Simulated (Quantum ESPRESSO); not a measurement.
# Pt (Fm-3m) in Quantum ESPRESSO: single point with PBEsol

Aim: the single point of Pt with PBEsol.

All numbers are computed with Quantum ESPRESSO 7.5; they aren't measurements. Logs are shortened: lines on timing, memory, paths and dates and some standing lists are left out, and cuts for length are marked.

## (1) The structure

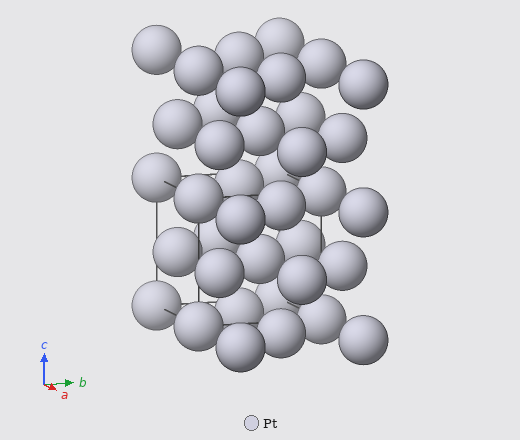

The structure, seen slightly off an axis (platinum light grey).

## (2) Single point, PBEsol

Input file run.py:

```python
import numpy as np
from ase.calculators.espresso import Espresso, EspressoProfile
import spglib
from ase import Atoms
from ase.io import read

atoms = read('Pt.cif')
cell, pos, num = spglib.standardize_cell((atoms.cell[:], atoms.get_scaled_positions(), atoms.numbers), to_primitive=True, symprec=1e-4)
atoms = Atoms(numbers=num, cell=cell, scaled_positions=pos, pbc=True)

input_data = {
    'control': {'calculation': 'scf', 'prefix': 'pwscf', 'outdir': './tmp', 'tprnfor': True, 'tstress': True, 'disk_io': 'nowf'},
    'system': {'ecutwfc': 45.0, 'ecutrho': 360.0, 'nbnd': 14, 'occupations': 'smearing', 'smearing': 'fd', 'degauss': 0.00367493},
    'electrons': {'conv_thr': 2e-10, 'electron_maxstep': 120, 'mixing_beta': 0.5},
}
pseudopotentials = {'Pt': 'pt_pbesol_v1.4.uspp.F.UPF'}
profile = EspressoProfile(command='mpirun -n 2 pw.x -nk 2', pseudo_dir='pseudo')
dft = Espresso(profile=profile, input_data=input_data, pseudopotentials=pseudopotentials, kpts=(12, 12, 12), koffset=(0, 0, 0))
atoms.calc = dft

print(f'energy {atoms.get_potential_energy():.8f} eV')
print('forces (eV/A)')
print(np.round(atoms.get_forces(), 6))
print('stress (eV/A^3, Voigt)')
print(np.round(atoms.get_stress(), 8))
print(f'Fermi level {dft.get_fermi_level():.4f} eV')
```

Input file Pt.cif:

```cif
data_Pt
_cell_length_a 3.92180000
_cell_length_b 3.92180000
_cell_length_c 3.92180000
_cell_angle_alpha 90.00000000
_cell_angle_beta 90.00000000
_cell_angle_gamma 90.00000000
_space_group_name_H-M_alt 'Fm-3m'
_space_group_name_Hall '-F 4 2 3'
_space_group_IT_number 225
loop_
_space_group_symop_operation_xyz
'x,y,z'
'-x,-y,-z'
'-y,x,z'
'y,-x,-z'
'-x,-y,z'
'x,y,-z'
'y,-x,z'
'-y,x,-z'
'x,-y,-z'
'-x,y,z'
'-y,-x,-z'
'y,x,z'
'-x,y,-z'
'x,-y,z'
'y,x,-z'
'-y,-x,z'
'z,x,y'
'-z,-x,-y'
'z,-y,x'
'-z,y,-x'
'z,-x,-y'
'-z,x,y'
'z,y,-x'
'-z,-y,x'
'-z,x,-y'
'z,-x,y'
'-z,-y,-x'
'z,y,x'
'-z,-x,y'
'z,x,-y'
'-z,y,x'
'z,-y,-x'
'y,z,x'
'-y,-z,-x'
'x,z,-y'
'-x,-z,y'
'-y,z,-x'
'y,-z,x'
'-x,z,y'
'x,-z,-y'
'-y,-z,x'
'y,z,-x'
'-x,-z,-y'
'x,z,y'
'y,-z,-x'
'-y,z,x'
'x,-z,y'
'-x,z,-y'
'x,y+1/2,z+1/2'
'-x,-y+1/2,-z+1/2'
'-y,x+1/2,z+1/2'
[... 62 lines left out ...]
'-z+1/2,-x,-y+1/2'
'z+1/2,-y,x+1/2'
'-z+1/2,y,-x+1/2'
'z+1/2,-x,-y+1/2'
'-z+1/2,x,y+1/2'
'z+1/2,y,-x+1/2'
'-z+1/2,-y,x+1/2'
'-z+1/2,x,-y+1/2'
'z+1/2,-x,y+1/2'
'-z+1/2,-y,-x+1/2'
'z+1/2,y,x+1/2'
'-z+1/2,-x,y+1/2'
'z+1/2,x,-y+1/2'
'-z+1/2,y,x+1/2'
'z+1/2,-y,-x+1/2'
'y+1/2,z,x+1/2'
'-y+1/2,-z,-x+1/2'
'x+1/2,z,-y+1/2'
'-x+1/2,-z,y+1/2'
'-y+1/2,z,-x+1/2'
'y+1/2,-z,x+1/2'
'-x+1/2,z,y+1/2'
'x+1/2,-z,-y+1/2'
'-y+1/2,-z,x+1/2'
'y+1/2,z,-x+1/2'
'-x+1/2,-z,-y+1/2'
'x+1/2,z,y+1/2'
'y+1/2,-z,-x+1/2'
'-y+1/2,z,x+1/2'
'x+1/2,-z,y+1/2'
'-x+1/2,z,-y+1/2'
'x+1/2,y+1/2,z'
'-x+1/2,-y+1/2,-z'
'-y+1/2,x+1/2,z'
'y+1/2,-x+1/2,-z'
'-x+1/2,-y+1/2,z'
'x+1/2,y+1/2,-z'
'y+1/2,-x+1/2,z'
'-y+1/2,x+1/2,-z'
'x+1/2,-y+1/2,-z'
'-x+1/2,y+1/2,z'
'-y+1/2,-x+1/2,-z'
'y+1/2,x+1/2,z'
'-x+1/2,y+1/2,-z'
'x+1/2,-y+1/2,z'
'y+1/2,x+1/2,-z'
'-y+1/2,-x+1/2,z'
'z+1/2,x+1/2,y'
'-z+1/2,-x+1/2,-y'
'z+1/2,-y+1/2,x'
'-z+1/2,y+1/2,-x'
'z+1/2,-x+1/2,-y'
'-z+1/2,x+1/2,y'
'z+1/2,y+1/2,-x'
'-z+1/2,-y+1/2,x'
'-z+1/2,x+1/2,-y'
'z+1/2,-x+1/2,y'
'-z+1/2,-y+1/2,-x'
'z+1/2,y+1/2,x'
'-z+1/2,-x+1/2,y'
'z+1/2,x+1/2,-y'
'-z+1/2,y+1/2,x'
'z+1/2,-y+1/2,-x'
'y+1/2,z+1/2,x'
'-y+1/2,-z+1/2,-x'
'x+1/2,z+1/2,-y'
'-x+1/2,-z+1/2,y'
'-y+1/2,z+1/2,-x'
'y+1/2,-z+1/2,x'
'-x+1/2,z+1/2,y'
'x+1/2,-z+1/2,-y'
'-y+1/2,-z+1/2,x'
'y+1/2,z+1/2,-x'
'-x+1/2,-z+1/2,-y'
'x+1/2,z+1/2,y'
'y+1/2,-z+1/2,-x'
'-y+1/2,z+1/2,x'
'x+1/2,-z+1/2,y'
'-x+1/2,z+1/2,-y'
loop_
_atom_site_label
_atom_site_type_symbol
_atom_site_symmetry_multiplicity
_atom_site_Wyckoff_symbol
_atom_site_fract_x
_atom_site_fract_y
_atom_site_fract_z
_atom_site_occupancy
Pt1 Pt 4 a 0.0000000000 0.0000000000 0.0000000000 1
```

Potentials or basis: GBRV 1.5 PBEsol.

The run is started by

```sh
$ OMP_NUM_THREADS=1 python run.py
```

The log of the run:

```text
energy -2864.73721222 eV
forces (eV/A)
[[0. 0. 0.]]
stress (eV/A^3, Voigt)
[ 0.01117306  0.01117306  0.01117306 -0.          0.         -0.        ]
Fermi level 22.4268 eV
```

espresso.pwi:

```text
&CONTROL
   calculation      = 'scf'
   tstress          = .true.
   tprnfor          = .true.
   outdir           = './tmp'
   prefix           = 'pwscf'
   disk_io          = 'nowf'
   pseudo_dir       = 'pseudo'
/
&SYSTEM
   nbnd             = 14
   ecutwfc          = 45.0
   ecutrho          = 360.0
   occupations      = 'smearing'
   degauss          = 0.00367493
   smearing         = 'fd'
   ntyp             = 1
   nat              = 1
   ibrav            = 0
/
&ELECTRONS
   electron_maxstep = 120
   conv_thr         = 2e-10
   mixing_beta      = 0.5
/
&IONS
/
&CELL
/
&FCP
/
&RISM
/
ATOMIC_SPECIES
Pt 195.084 pt_pbesol_v1.4.uspp.F.UPF

K_POINTS automatic
12 12 12  0 0 0

CELL_PARAMETERS angstrom
0.00000000000000 1.96090000000000 1.96090000000000
1.96090000000000 0.00000000000000 1.96090000000000
1.96090000000000 1.96090000000000 0.00000000000000

ATOMIC_POSITIONS angstrom
Pt 0.0000000000 0.0000000000 0.0000000000
```

espresso.pwo:

```text
This program is part of the open-source Quantum ESPRESSO suite
     for quantum simulation of materials; please cite
         "P. Giannozzi et al., J. Phys.:Condens. Matter 21 395502 (2009);
         "P. Giannozzi et al., J. Phys.:Condens. Matter 29 465901 (2017);
         "P. Giannozzi et al., J. Chem. Phys. 152 154105 (2020);
     in publications or presentations arising from this work. More details at

Warning: card &CELL ignored
Warning: card &FCP ignored
Warning: card &RISM ignored

     Message from routine setup:
     using ibrav=0 with symmetry is DISCOURAGED, use correct ibrav instead

     K-points division:     npool     =       2
     Subspace diagonalization in iterative solution of the eigenvalue problem:
     a serial algorithm will be used

     G-vector sticks info
     --------------------
     sticks:   dense  smooth     PW     G-vecs:    dense   smooth      PW
     Sum         673     349    121                11791     4111     869

     Using Slab Decomposition

     bravais-lattice index     =            0
     lattice parameter (alat)  =       5.2405  a.u.
     unit-cell volume          =     101.7637 (a.u.)^3
     number of atoms/cell      =            1
     number of atomic types    =            1
     number of electrons       =        16.00
     number of Kohn-Sham states=           14
     kinetic-energy cutoff     =      45.0000  Ry
     charge density cutoff     =     360.0000  Ry
     scf convergence threshold =      2.0E-10
     mixing beta               =       0.5000
     number of iterations used =            8  plain     mixing
     Exchange-correlation= SLA  PW   PSX  PSC
                           (   1   4  10   8   0   0   0)

     celldm(1)=   5.240459  celldm(2)=   0.000000  celldm(3)=   0.000000
     celldm(4)=   0.000000  celldm(5)=   0.000000  celldm(6)=   0.000000

     crystal axes: (cart. coord. in units of alat)
               a(1) = (   0.000000   0.707107   0.707107 )
               a(2) = (   0.707107   0.000000   0.707107 )
               a(3) = (   0.707107   0.707107   0.000000 )

[... 28 lines left out ...]

     number of k points=    72  Fermi-Dirac smearing, width (Ry)=  0.0037
                       cart. coord. in units 2pi/alat
        k(    1) = (   0.0000000   0.0000000   0.0000000), wk =   0.0011574
        k(    2) = (   0.0589256   0.0589256  -0.0589256), wk =   0.0092593
        k(    3) = (   0.1178511   0.1178511  -0.1178511), wk =   0.0092593
        k(    4) = (   0.1767767   0.1767767  -0.1767767), wk =   0.0092593
        k(    5) = (   0.2357023   0.2357023  -0.2357023), wk =   0.0092593
        k(    6) = (   0.2946278   0.2946278  -0.2946278), wk =   0.0092593
[... 64 lines left out ...]
        k(   71) = (  -0.7071068   0.2357023   0.0000000), wk =   0.0138889
        k(   72) = (  -0.7071068   0.3535534   0.0000000), wk =   0.0069444

     Dense  grid:    11791 G-vectors     FFT dimensions: (  32,  32,  32)

     Smooth grid:     4111 G-vectors     FFT dimensions: (  24,  24,  24)

     Initial potential from superposition of free atoms

     starting charge      15.5000, renormalised to      16.0000

     negative rho (up, down):  1.862E-01 0.000E+00
     Starting wfcs are   12 randomized atomic wfcs +    2 random wfcs

     Self-consistent Calculation

     iteration #  1     ecut=    45.00 Ry     beta= 0.50
     Davidson diagonalization with overlap
     ethr =  1.00E-02,  avg # of iterations =  4.2

     negative rho (up, down):  1.739E-01 0.000E+00
[... 58 lines left out ...]
     iteration #  8     ecut=    45.00 Ry     beta= 0.50
     Davidson diagonalization with overlap
     ethr =  4.99E-12,  avg # of iterations =  2.0

     negative rho (up, down):  1.739E-01 0.000E+00

     End of self-consistent calculation

          k = 0.0000 0.0000 0.0000 (   531 PWs)   bands (ev):

   -30.1668 -30.1668 -30.1668  12.0947  18.5999  18.5999  18.5999  20.7816
    20.7816  36.9833  41.9304  41.9304  41.9304  47.2571
[... 308 lines left out ...]
   -30.5317 -30.4458 -30.3190  16.2727  16.9573  19.2037  20.9264  22.4426
    28.3478  29.2624  32.3515  36.1928  43.4224  48.8358

          k =-0.7071 0.1179-0.0000 (   508 PWs)   bands (ev):

   -30.5968 -30.3636 -30.3461  15.5639  15.9893  21.2298  22.0195  22.9074
    25.9817  30.5513  33.4284  34.1053  43.6820  45.6924

          k =-0.2357-0.4714 0.7071 (   512 PWs)   bands (ev):
[... 36 lines left out ...]
   -30.4809 -30.4809 -30.3486  16.7136  17.8219  17.8219  20.3959  22.9102
    29.4639  30.6426  30.6426  34.4287  46.8620  46.8620

     the Fermi energy is    22.4268 ev

!    total energy              =    -210.55431994 Ry
     estimated scf accuracy    <          3.1E-12 Ry
     smearing contrib. (-TS)   =      -0.00114728 Ry
     internal energy E=F+TS    =    -210.55317266 Ry

     The total energy is F=E-TS. E is the sum of the following terms:
     one-electron contribution =     -19.98556008 Ry
     hartree contribution      =      24.48191535 Ry
     xc contribution           =     -56.67624057 Ry
     ewald contribution        =    -158.37328735 Ry

     convergence has been achieved in   8 iterations

     negative rho (up, down):  1.739E-01 0.000E+00

     Forces acting on atoms (cartesian axes, Ry/au):

     atom    1 type  1   force =     0.00000000    0.00000000    0.00000000

     Total force =     0.000000     Total SCF correction =     0.000000

     Computing stress (Cartesian axis) and pressure

     negative rho (up, down):  1.739E-01 0.000E+00
          total   stress  (Ry/bohr**3)                   (kbar)     P=      -17.90
  -0.00012169   0.00000000  -0.00000000          -17.90        0.00       -0.00
   0.00000000  -0.00012169   0.00000000            0.00      -17.90        0.00
  -0.00000000   0.00000000  -0.00012169           -0.00        0.00      -17.90

=------------------------------------------------------------------------------=
   JOB DONE.
=------------------------------------------------------------------------------=
```

Wall time 4.8 s (2 MPI ranks of Arm Neoverse V2, shared host); peak memory 0.16 GiB.

What came out:

```
Free energy            : -2864.7375 eV
Pressure               : -1.8 GPa
Band gap on the k mesh : none (metal or under the smearing width)
```
